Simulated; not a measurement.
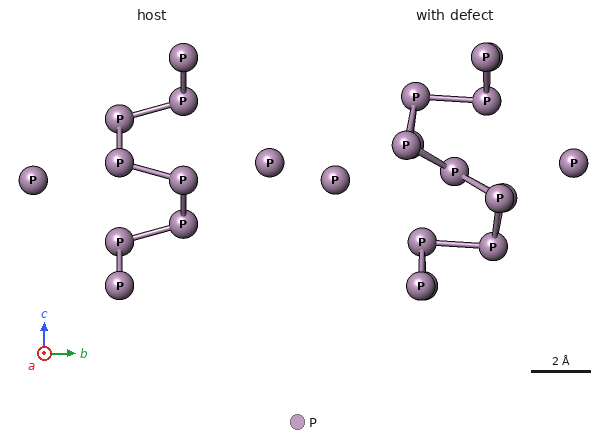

Left: perfect P. Right: the same region with one point defect, after relaxing the atoms in a supercell of 16 sites. Style: ball-and-stick. Shown: the atoms within 4.6 Å of one point, in a slice 4.2 Å thick across the line of sight, along the a axis.

Level of theory: DFT PBE+D3(BJ), scalar-relativistic, plane waves, PAW. Set-up: plane-wave cutoff 420 eV; k-point mesh 6 × 6 × 6; occupations gaussian; smearing width 0.1 eV; mesh shifted by (0.5, 0.5, 0.5); no spin polarisation. The cell is small and the k-mesh coarse, so the numbers are rough. The axes drawn are those of the host's conventional cell.

Which defect is it?

An extra phosphorus atom is put between the host's atoms (an interstitial).

The charge state of the cell is 0.

How does the lattice respond?

The P atom starts at a place that has, in the undisturbed host, about 6 P at 2.01 to 2.09 Å around it and ends with 6 P at 2.39 to 2.63 Å. Of the host's atoms, a phosphorus atom moves furthest from its site, by 0.82 Å. Relaxing the atoms from the host's sites lowers the energy by 5.88 eV. At a tolerance of 0.02 Å the relaxed supercell has space group P-1.

Wall-clock times, where recorded: PBE+D3(BJ) single point (16 atoms), 12 s; PBE+D3(BJ) relaxation (17 atoms), 3.8 min. They ran on 4 threads of Intel Xeon 6975P-C (Granite Rapids). This isn't a like-for-like benchmark. The machines were shared with other jobs. The program was a development build.
